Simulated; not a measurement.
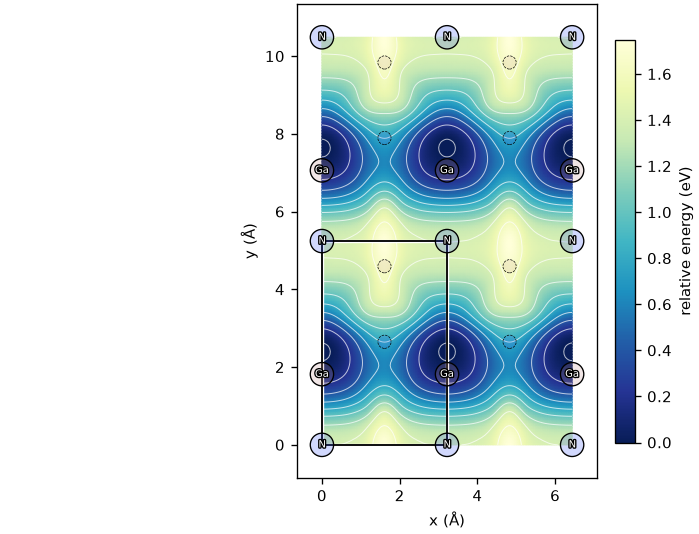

Energy landscape of F on a GaN(100) slab cut from the P6_3mc phase, its upper half relaxed before the scan (16 atoms of substrate and one adsorbate in a 2 × 1 cell). F is moved over the surface cell; relaxed at each place: the height of the adsorbate's atoms; substrate rigid; the origin of the map has the adsorbate above N15. Places are given modulo a cell vector. The map is drawn in real space over the plane of the surface. Grid: 6 × 6 points; 24 points were computed and 12 follow by symmetry. Places are given in fractions of the 1 × 1 surface cell. Energies are in eV, from the lowest grid point. All numbers below come from an electronic-structure code, DFT PBE, scalar-relativistic, plane waves, PAW. Settings: cutoff 420 eV, k-mesh 4×5×1, gaussian smearing 0.05 eV, spin-polarised.

Drawn: a smooth colour map with a few white contour lines, labelled circles for the atoms of the top layer and small ones for the second layer, the outline of one cell of the 2 × 2 shown. Between grid points the surface is interpolated. 

What does the map say about the system?

The lowest grid point is at (0/6, 3/6) of the cell vectors [nearest 1 Ga at 1.85 Å]. It is the only kind of minimum in the scanned range. The highest grid point, the trough between two rows of top atoms, over a third-layer N atom, (3/6, 0/6) of the cell vectors, lies 1.75 eV above the lowest. On the interpolated surface the easiest way out of the lowest well to its copy in the next cell or period passes a barrier of about 0.64 eV, counted from the interpolated bottom of the well. At the lowest point the adsorbate has 1 Ga at 1.85 Å as nearest neighbours, at the highest 2 N at 2.35 Å. Its relaxed height above the top atom is 1.46 Å at the lowest and 1.71 Å at the highest point.

Each point was launched as `dft run input.yaml --threads 4 --pin off --max-ram 12288MiB --backend cpu --events-out ev --progress --plain --runs-dir out`. Time for the 24 points that were run: 72 min on 4 threads of Intel(R) Xeon(R) Platinum 8259CL CPU @ 2.50GHz (Skylake/Cascade Lake), on a shared host.

PAW datasets: the set soft_1.
